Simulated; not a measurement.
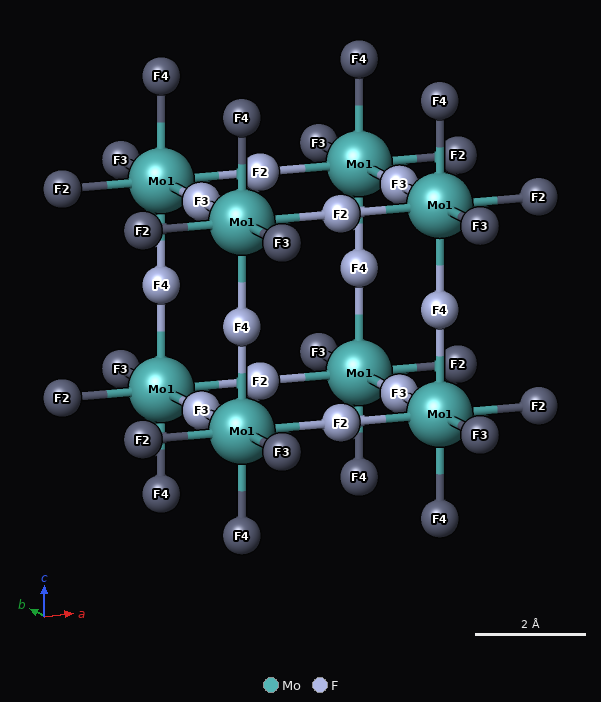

**Figure 1.** The input geometry (ball-and-stick view of the cell of the calculation, seen slightly off an axis; neighbours outside the cell are drawn fainter; atoms are numbered from 1 in the order of the input).

MoF3: single-point calculation

The run: single-point calculation of MoF3 (Pm-3m, 4 atoms in the cell). Method and program: DFT PBE+U, scalar-relativistic, plane waves, PAW, Ueff = 4.38 eV on Mo d, no spin polarisation.

The structure derives from an entry of the Crystallography Open Database. Figures and captions count atoms from 1; the log counts them from 0 in places.

**Input**
```yaml
crystal:
  lattice:
    - [3.8985, 0.0, 0.0]
    - [0.0, 3.8985, 0.0]
    - [0.0, 0.0, 3.8985]
  atoms:
    - { symbol: Mo, position: [0.0, 0.0, 0.0] }
    - { symbol: F, position: [0.5, 0.0, 0.0] }
    - { symbol: F, position: [0.0, 0.5, 0.0] }
    - { symbol: F, position: [0.0, 0.0, 0.5] }
basis:
  ecutwfc: 420
  fft_grid_basis: typed
kpoints:
  mp_grid: { grid: [8, 8, 8] }
hamiltonian:
  xc: pbe
  hubbard: { sites: [{ species: Mo, l: d, u_eff: 4.38 }] }
scf:
  occupations: { method: gaussian, width: 0.05 }
output:
  forces: true
  stress: true
  eigenvalues: true
  bader: true
  write_density: true
  volumetric_format: npy
  elf: true
```

Run as:
```bash
dft run input.yaml --threads 1 --pin off --max-ram 2560MiB --backend cpu --events-out ev --progress --plain --runs-dir out
```

**Log**
```
Mo: projections on atomic orbitals take those of the free atom [Ar 3d10] 4s2 4p6 4d5 5s1, of charge +0.00 (hamiltonian.pseudopotentials.projection_atoms); the dataset's partial waves leave at most 6.0e-6 of an orbital's norm unspanned inside its sphere
F: projections on atomic orbitals take those of the free atom [He] 2s2 2p5, of charge +0.00 (hamiltonian.pseudopotentials.projection_atoms); the dataset's partial waves leave at most 1.6e-8 of an orbital's norm unspanned inside its sphere
Engine: dft, aarch64-unknown-linux-gnu
Pseudopotentials: kind: paw
Pseudopotential: Mo, paw, valence charge 14, recommended cutoff 420 eV (normal), Mo.paw
Pseudopotential: F, paw, valence charge 7, recommended cutoff 420 eV (normal), F.paw
Functional definition: PBE
  parameter kappa = 0.804
  parameter beta = 0.06672455060314922
  exchange = pbe_x(kappa = kappa, mu = beta*pi^2/3)
  correlation = pbe_c(beta = beta)
Crystal: 4 atoms, lattice volume = 59.251 Å³
Basis set: ecut = 420 eV, 1189 PW (Γ), exchange–correlation on 54×54×54 points (8 copies of the dense FFT grid, shifted against one another)
Bands: 22, of which v1, the nominal top of the filled ones, is band 18 counted from 1 (17 counted from 0)
Symmetry: 48 space group operations
Space group: Pm-3m (ITA 221), of the structure as read, at distance tolerance 3.9e-5 Å
k-points: 35 of 512
Non-local potential: Mo, projectors of the file, l = 0: 3, l = 1: 2, l = 2: 2, l = 3: 1
Non-local potential: F, projectors of the file, l = 0: 2, l = 1: 2, l = 2: 1
PAW form: soft (Blöchl's): semilocal exchange-correlation on the pseudo side does not see the compensation charge
PAW one-centre angular grid: Mo, 590 points (default); XC on 64 Gauss nodes
PAW one-centre angular grid: F, 110 points (default); XC on 64 Gauss nodes
Initial density: superposition of atomic densities (chi_scale 0.1, normalization cell, long waves of neutral atoms under a Hubbard term (reshape's long-wave potential 0.01 eV rms, cloud 2.11 Å wide))
Initial wavefunctions: pseudopotential atomic-orbital guess
Functional: x = pbe(κ = 0.804, μ = 0.2195149727645171), c = pbe(β = 0.06672455060314922)
SCF iter   1: F=—  HF=-7375.667053 eV  |F-HF|=—  |Δ(HF+E_count)|=         —  Δρ=7.51e-2  dr2=2.71e0  ethr=3.10e-3  ⟨swp⟩=6.1  Hψ=3523  notcnv=0
preconditioner: auto → LDOS  [metal: Δε(μ)=0.007 eV  Ē_g=13.242 eV  σ=0.050 eV  W_gap=0.08  n_scr=18 (ndim 8)  ℏωp=25.1 eV  f_vac=0.219  D(μ)=8.35/eV (n_scr^D=122)  β→1.0]
SCF iter   2: F=—  HF=-7376.008695 eV  |F-HF|=—  |Δ(HF+E_count)|=   3.42e-1  Δρ=5.26e-2  dr2=1.25e0  ethr=3.10e-3  ⟨swp⟩=2.0  Hψ=1185  notcnv=0  defer=12
SCF iter   3: F=—  HF=-7375.937601 eV  |F-HF|=—  |Δ(HF+E_count)|=   7.11e-2  Δρ=4.21e-2  dr2=7.58e-1  ethr=3.10e-3  ⟨swp⟩=2.0  Hψ=882  notcnv=0  defer=12
SCF iter   4: F=—  HF=-7375.834489 eV  |F-HF|=—  |Δ(HF+E_count)|=   1.03e-1  Δρ=2.76e-2  dr2=2.72e-1  ethr=2.17e-3  ⟨swp⟩=2.1  Hψ=1228  notcnv=0  defer=14
SCF iter   5: F=—  HF=-7375.730674 eV  |F-HF|=—  |Δ(HF+E_count)|=   1.04e-1  Δρ=1.65e-2  dr2=4.94e-2  ethr=7.78e-4  ⟨swp⟩=2.5  Hψ=1198  notcnv=0  defer=14
SCF iter   6: F=—  HF=-7375.778207 eV  |F-HF|=—  |Δ(HF+E_count)|=   4.75e-2  Δρ=8.19e-3  dr2=9.37e-3  ethr=1.41e-4  ⟨swp⟩=2.1  Hψ=1245  notcnv=0  defer=14
SCF iter   7: F=—  HF=-7375.813523 eV  |F-HF|=—  |Δ(HF+E_count)|=   3.53e-2  Δρ=2.82e-3  dr2=1.63e-3  ethr=2.68e-5  ⟨swp⟩=2.8  Hψ=1300  notcnv=0  defer=14
SCF iter   8: F=—  HF=-7375.816865 eV  |F-HF|=—  |Δ(HF+E_count)|=   3.34e-3  Δρ=1.55e-3  dr2=3.92e-4  ethr=4.65e-6  ⟨swp⟩=2.1  Hψ=1258  notcnv=0  defer=14
SCF iter   9: F=—  HF=-7375.817427 eV  |F-HF|=—  |Δ(HF+E_count)|=   5.62e-4  Δρ=9.29e-4  dr2=1.26e-4  ethr=1.12e-6  ⟨swp⟩=2.3  Hψ=1255  notcnv=0  defer=14
SCF iter  10: F=—  HF=-7375.817536 eV  |F-HF|=—  |Δ(HF+E_count)|=   1.09e-4  Δρ=5.97e-4  dr2=4.33e-5  ethr=3.61e-7  ⟨swp⟩=2.8  Hψ=1321  notcnv=0  defer=14
SCF iter  11: F=—  HF=-7375.817565 eV  |F-HF|=—  |Δ(HF+E_count)|=   2.93e-5  Δρ=2.54e-4  dr2=6.64e-6  ethr=1.24e-7  ⟨swp⟩=2.0  Hψ=1354  notcnv=0  defer=14
SCF iter  12: F=—  HF=-7375.817590 eV  |F-HF|=—  |Δ(HF+E_count)|=   2.42e-5  Δρ=1.01e-4  dr2=9.62e-7  ethr=1.90e-8  ⟨swp⟩=2.6  Hψ=1287  notcnv=0  defer=14
SCF iter  13: F=—  HF=-7375.817601 eV  |F-HF|=—  |Δ(HF+E_count)|=   1.14e-5  Δρ=3.24e-5  dr2=1.75e-7  ethr=2.75e-9  ⟨swp⟩=2.0  Hψ=1323  notcnv=0  defer=14
SCF iter  14: F=-7375.817602 eV  HF=-7375.817602 eV  |F-HF|=6.52e-8  |Δ(HF+E_count)|=   6.12e-7  Δρ=1.47e-5  dr2=4.06e-8  ethr=2.86e-10  ⟨swp⟩=6.1  Hψ=3090  notcnv=0
SCF 1 converged in 14 iterations: F = -7375.817602 eV  dr2 = 4.06e-8
  greatest PAW one-centre occupation: 0.998 electrons in one spin orbital (limit 2), on the Mo atom at site 0 (counted from 0), in its partial waves of l = 0
```

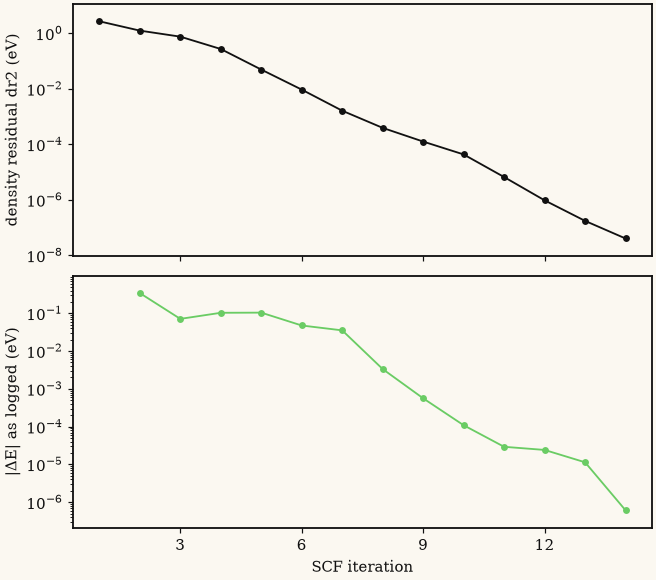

**Figure 2.** Convergence of the self-consistent field: density residual dr2 and size of the energy change against the SCF iteration. The residual falls at every step.

```
SCF converged after 14 iterations
Free energy (F): -7375.817602 eV
Harris-Foulkes:  -7375.817602 eV  (|F-HF|=6.52e-8)
Internal energy: -7375.806061 eV  (E = F + TS)
E sigma→0 (E₀):  -7375.811832 eV
Entropy (-TS):   -0.011540 eV (-2.885 meV/atom)
Fermi energy:    7.714724 eV
--- Per-component energies (eV) ---
  E_band       = -373.720336
  E_kinetic    = 1065.570168
  E_local      = -3810.774460  (includes V_loc(G=0)·N_el)
  E_nonlocal   = 367.122084
  E_hartree    = 1441.041494
  E_xc         = -420.829557
  E_vxc        = -533.143392  (∫ρ·V_xc dr)
  E_hubbard    = 4.618833  (on-site DFT+U / exact-exchange correction)
  E_vhub       = -0.486942  (the Hubbard potential's part of the band-sum identity)
  E_paw        = -3804.785378  (= ΣΔE_a)
  E_vpaw       = -344.098410  (= ΣTr[D̂ρ^β])
  E_aug_tail   = 0.006200  (compensation charges beyond the density's cutoff)
  E_ewald      = -2217.775445
  E_smearing   = -0.011540  (= −TS)
  E_closure    = 0.000000  (closes the sum)
  Σ components = -7375.817602   (vs F -7375.817602, Δ=0.00e0)
--- Forces (eV/Å), atoms counted from 1 ---
  atom   1  Mo     0.00000000     0.00000000     0.00000000
  atom   2  F      0.00000000     0.00000000     0.00000000
  atom   3  F      0.00000000    -0.00000000     0.00000000
  atom   4  F      0.00000000    -0.00000000    -0.00000000
  max |Σ_I F_I| component: 7.42e-29 eV/Å
--- Stress (GPa, compression-positive) ---
       18.349161      -0.000000       0.000000
        0.000000      18.349161       0.000000
        0.000000       0.000000      18.349161
  P = ⅓ Tr σ = 18.3492 GPa (183.492 kbar)
--- Band table (eV; the first three rows and the last of 35) ---
  k-point 0: bands = ["-54.4406", "-28.6909", "-28.6909", "-28.6909", "-18.8794", "-18.4791", "-18.4791", "-0.3195", "-0.3195", "-0.3195", "0.8148", "0.8148", "0.8148", "0.8419", "0.8419", "0.8419", "6.2098", "6.2098", "6.2098", "9.8176", "10.4485", "10.4485"]
  k-point 1: bands = ["-54.4401", "-28.7256", "-28.6903", "-28.6903", "-18.8359", "-18.4786", "-18.4071", "-0.5889", "-0.3117", "-0.3117", "0.6201", "0.6944", "0.6944", "0.8225", "0.8283", "0.8283", "6.2167", "6.4498", "6.4498", "10.0369", "10.4558", "10.8894"]
  k-point 2: bands = ["-54.4385", "-28.8085", "-28.6887", "-28.6887", "-18.7705", "-18.4776", "-18.1888", "-1.3376", "-0.2851", "-0.2851", "0.3549", "0.3940", "0.3940", "0.7742", "0.8313", "0.8313", "6.2334", "7.0071", "7.0071", "10.4735", "10.5965", "11.8758"]
  k-point 34: bands = ["-54.4324", "-28.9146", "-28.9146", "-28.9146", "-17.8100", "-17.8100", "-17.8100", "-2.4195", "-2.4195", "-2.1667", "-1.4336", "-1.4336", "-1.4336", "1.5234", "1.5234", "1.5234", "8.9158", "8.9158", "8.9158", "13.8318", "14.7569", "14.7569"]
Occupation matrices written to [file]
--- Bader charges: 4 sites ---
  site symbol  charge [e]  shift [e]
     0     Mo      2.0754     0.0036
     1      F     -0.6918     0.0012
     2      F     -0.6918     0.0012
     3      F     -0.6918     0.0012
  estimated error of the sums over rays = 1.5e-4 e
```

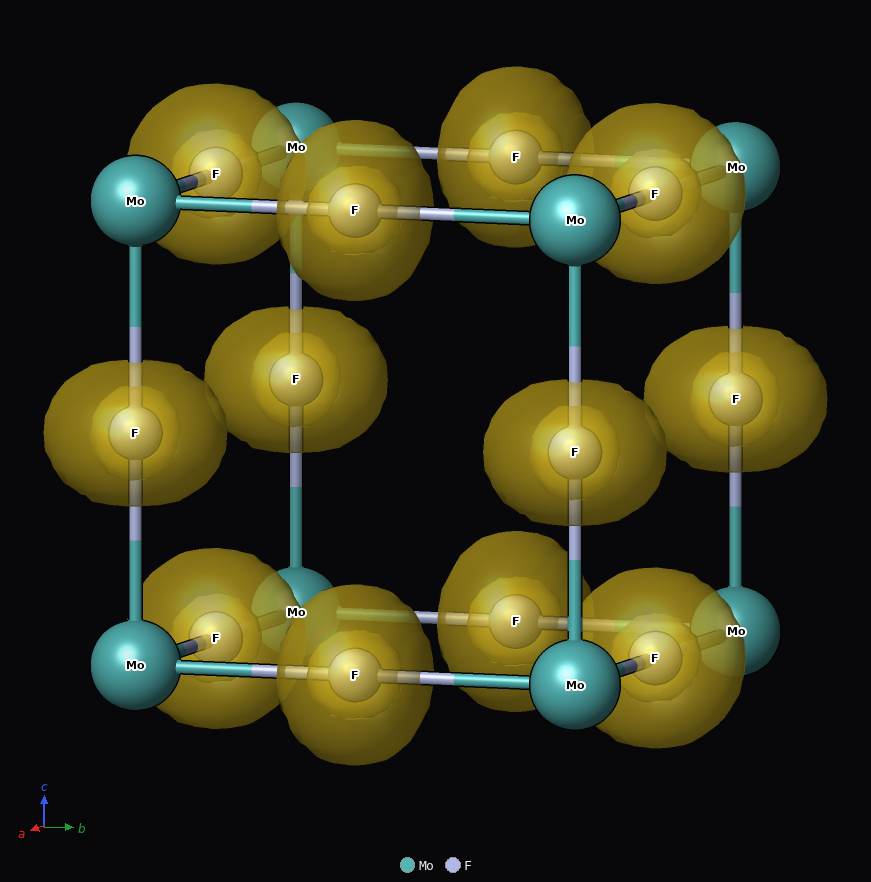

**Figure 3.** Isosurface of the ELF at 0.75 (yellow), seen slightly off an axis. Only the valence region is drawn (cores and ρ < 0.01 e/Å³ removed). Sticks mark near contacts. The outline is the cell set on symmetry axes. Values along the shortest contacts: Mo–F (1.95 Å): the ELF peaks at about 0.80 in the valence shell of F, 0.5 Å from its nucleus, and drops to about 0.10 between the two atoms (a polar contact without a shared pair, in a metal). Core electrons are frozen (PAW), so the fields are smoothed inside the atomic spheres.

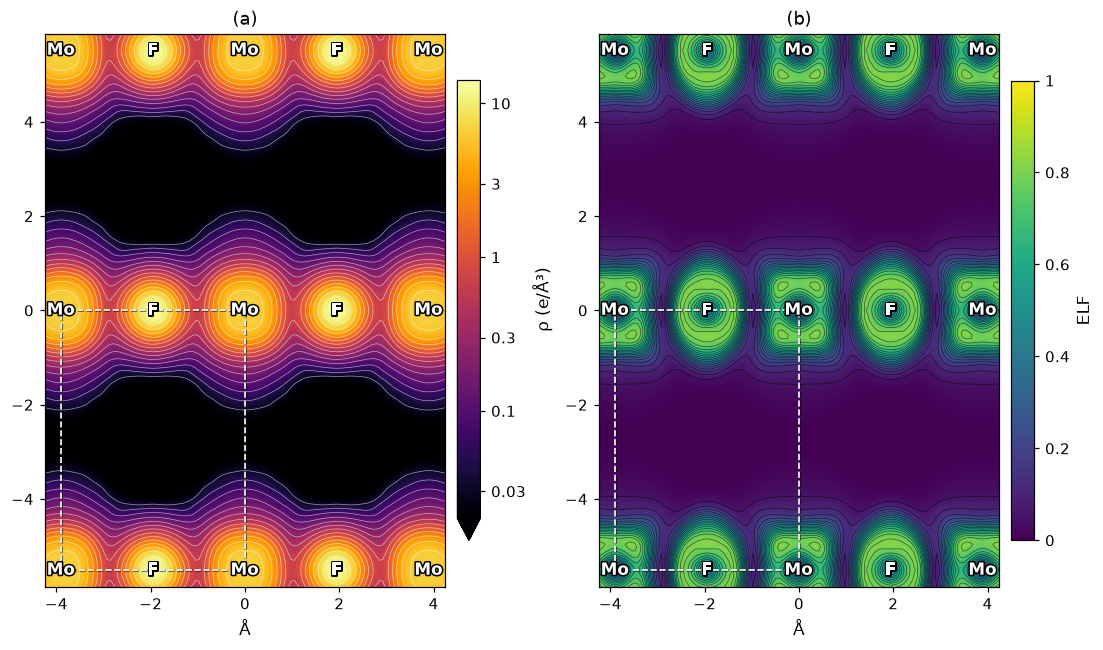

**Figure 4.** (a) valence electron density; (b) ELF on the (110) plane of the conventional cell. The plane passes through Mo and F nuclei. Mo–F (1.95 Å): ρ is about 0.72 e/Å³ halfway; the ELF peaks at about 0.80 in the valence shell of F, 0.5 Å from its nucleus, and drops to about 0.10 between the two atoms (no shared pair; the contact is polar). The density dies away to nearly zero in the voids. The strong features right at Mo lie inside the PAW spheres (semicore, d or f shells) and say nothing about bonding.

**Results in brief**

```csv
quantity,value
outcome,converged
space group (tolerance 0.01 Å),Pm-3m (221)
electrons treated,35
free energy,−7375.8176 eV
Fermi energy,7.715 eV
gap on the k-point mesh,none (metallic)
pressure,18.35 GPa
largest force (length of the vector),under 0.001 eV/Å
hardware,"1 thread of Arm Neoverse V1, 24 GiB of memory available, shared host"
wall time,34 s
peak memory,0.35 GiB
```

**Remarks**

The cell holds an odd number of electrons but the run has no spin polarisation, so it comes out as a metal. The cell is under a pressure of 18.3 GPa at this level, so it is not at its equilibrium volume.
